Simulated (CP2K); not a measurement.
**A series of single points on Ti**

System: Ti (Fm-3m, 1 atom in the cell).
Method: Kohn-Sham DFT of a periodic cell, r2SCAN, GTH-SCAN with UZH-TZVP basis, no spin polarisation (CP2K 2026.2).

The 6 runs differ only in the geometry, by an even scaling of the cell at fixed fractional positions. The structure derives from an entry of the Crystallography Open Database.

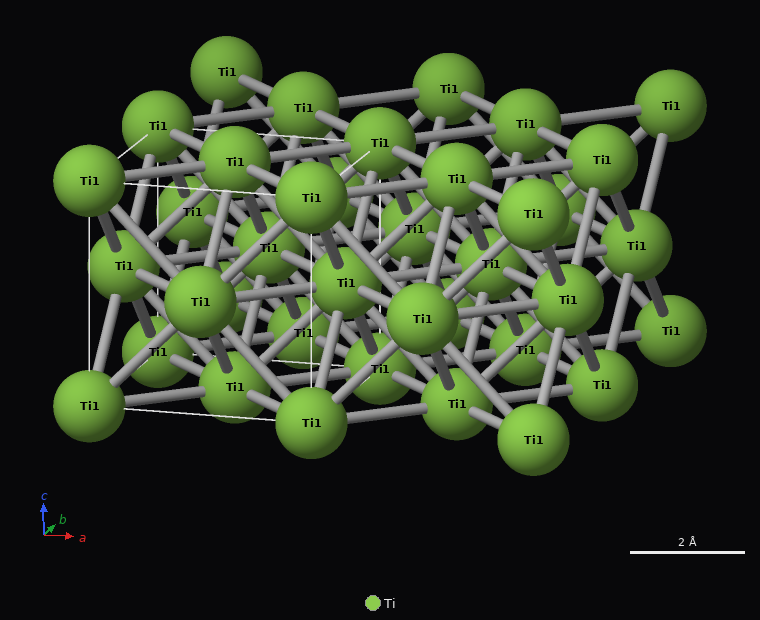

Figure 1. The structure of run 4 (ball-and-stick view of the cell 4 times as large as that of the calculation, set on its symmetry axes, repeated 2 × 2 × 1, seen slightly off an axis; atoms are numbered from 1 in the order of the input). An atom can appear more than once, as a periodic image.

### Input of run 4
```
&GLOBAL
  PROJECT ti_eos
  RUN_TYPE ENERGY_FORCE
  PRINT_LEVEL LOW
&END GLOBAL
&FORCE_EVAL
  METHOD QS
  STRESS_TENSOR ANALYTICAL
  &DFT
    BASIS_SET_FILE_NAME BASIS_MOLOPT_UZH
    POTENTIAL_FILE_NAME POTENTIAL_UZH
    WFN_RESTART_FILE_NAME previous-RESTART.kp
    &MGRID
      CUTOFF 675
      REL_CUTOFF 60
      NGRIDS 4
    &END MGRID
    &QS
      METHOD GPW
      EPS_DEFAULT 1.0E-10
    &END QS
    &KPOINTS
      SCHEME MONKHORST-PACK 11 11 11
      GAMMA_CENTERED T
      SYMMETRY T
      SYMMETRY_BACKEND SPGLIB
    &END KPOINTS
    &SCF
      SCF_GUESS RESTART
      EPS_SCF 1.0E-6
      MAX_SCF 100
      ADDED_MOS 11
      CHOLESKY OFF
      EPS_EIGVAL 1.0E-7
      &DIAGONALIZATION ON
        ALGORITHM STANDARD
      &END DIAGONALIZATION
      &MIXING ON
        METHOD BROYDEN_MIXING
        ALPHA 0.4
        BETA 1.5
        NBUFFER 8
      &END MIXING
      &SMEAR ON
        METHOD FERMI_DIRAC
        ELECTRONIC_TEMPERATURE [K] 580.226
      &END SMEAR
    &END SCF
    &XC
      &XC_FUNCTIONAL
        &MGGA_X_R2SCAN
        &END MGGA_X_R2SCAN
        &MGGA_C_R2SCAN
        &END MGGA_C_R2SCAN
      &END XC_FUNCTIONAL
    &END XC
    &PRINT
      &KPOINTS ON
      &END KPOINTS
      &MULLIKEN ON
      &END MULLIKEN
      &MO ON
        ENERGIES T
        OCCUPATION_NUMBERS T
        &EACH
          QS_SCF 0
        &END EACH
        ADD_LAST NUMERIC
      &END MO
    &END PRINT
  &END DFT
  &SUBSYS
    &CELL
      A 2.8898663607 0.0000000000 0.0000000000
      B 1.4449331804 2.5026976819 0.0000000000
      C 1.4449331804 0.8342325606 2.3595660029
      PERIODIC XYZ
    &END CELL
    &COORD
      Ti  0.0000000000 0.0000000000 0.0000000000
    &END COORD
    &KIND Ti
      BASIS_SET TZVP-MOLOPT-SCAN-GTH-q12
      POTENTIAL GTH-SCAN-q12
    &END KIND
    &PRINT
      &ATOMIC_COORDINATES ON
      &END ATOMIC_COORDINATES
      &CELL ON
      &END CELL
    &END PRINT
  &END SUBSYS
  &PRINT
    &FORCES ON
    &END FORCES
    &STRESS_TENSOR ON
    &END STRESS_TENSOR
  &END PRINT
&END FORCE_EVAL
```

Command:
```bash
OMP_NUM_THREADS=1 cp2k.psmp -i ti_eos.inp -o ti_eos.out
```

Lattice vectors (Å) and fractional positions of run 4:
```
   2.889866    0.000000    0.000000
   1.444933    2.502698    0.000000
   1.444933    0.834233    2.359566
Ti  0.000000  0.000000  0.000000
```

Run 3 differs from it as follows:
```diff
-      A 2.8898663607 0.0000000000 0.0000000000
-      B 1.4449331804 2.5026976819 0.0000000000
-      C 1.4449331804 0.8342325606 2.3595660029
+      A 2.8515854777 0.0000000000 0.0000000000
+      B 1.4257927388 2.4695454647 0.0000000000
+      C 1.4257927388 0.8231818215 2.3283097927
```

### Results, with one run withheld

| run | volume per atom (Å³) | free energy per atom, from the lowest run given (meV) | pressure (GPa) |
| --- | --- | --- | --- |
| 1 | 15.727 | 62.01 | 12.85 |
| 2 | 16.062 | 38.39 | 9.80 |
| 3 | 16.396 | ? | ? |
| 4 | 17.065 | 2.11 | 2.11 |
| 5 | 17.400 | 0.00 | −0.06 |
| 6 | 17.735 | 2.23 | −2.05 |

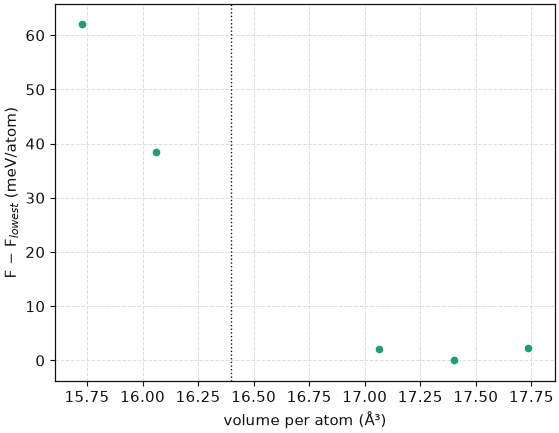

Figure 2. Free energy per atom of the runs given; the dotted line marks run 3.

What should run 3 give?

A cubic polynomial in V^(−2/3) (the Birch–Murnaghan form), fitted to the 5 runs given, misses them by under 0.01 meV per atom. With x = V^(−2/3) − 0.15265 Å⁻², it reads F = 7.9548 + 4316.3 x + 5.8024e+05 x² − 1.3459e+06 x³ (meV per atom). At run 3 it gives 20.89 meV per atom, and the run itself gives 20.87. The slope of the fit gives a pressure −dF/dV of 7.02 GPa there, and the run prints 7.02 GPa. The fit has its minimum at 17.391 Å³ per atom, where V d²F/dV² gives 108 GPa: the bulk modulus at this level, since symmetry fixes the shape and the positions.

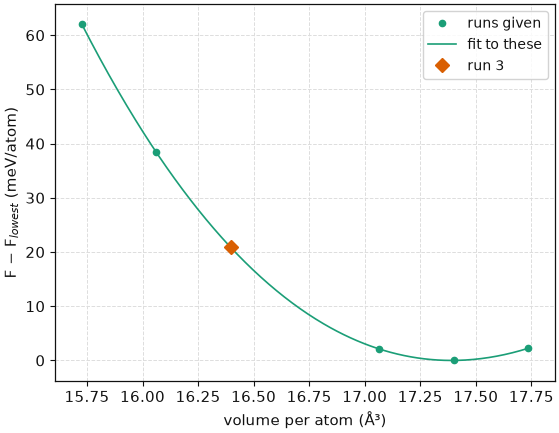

Figure 3. The fit and the withheld run.

### Some lines of the output (run 3)
```
[...]
 CELL| Volume [angstrom^3]:                                            16.396237
 CELL_REF| Volume [angstrom^3]:                                        16.396237
                        Smear method:                                FERMI_DIRAC
  Step     Update method      Time    Convergence         Total energy    Change
  Fermi energy:                                                 0.42562060257808
  Total energy:                                               -57.92924060621793
  Total energy (extrapolated to T->0):                        -57.92904077500098
 MO| E(Fermi):            0.425621 a.u.         11.581726 eV
 MO| Band gap:            0.180184 a.u.          4.903069 eV
 MO| Band gap:            0.157726 a.u.          4.291949 eV
```

Time and hardware: 6 timed runs behind this (r2SCAN single point) took 2 to 2.3 min of wall time each (median 2.1 min), on one thread of AMD EPYC 9R45 (Zen 5). The hosts were shared with other jobs.
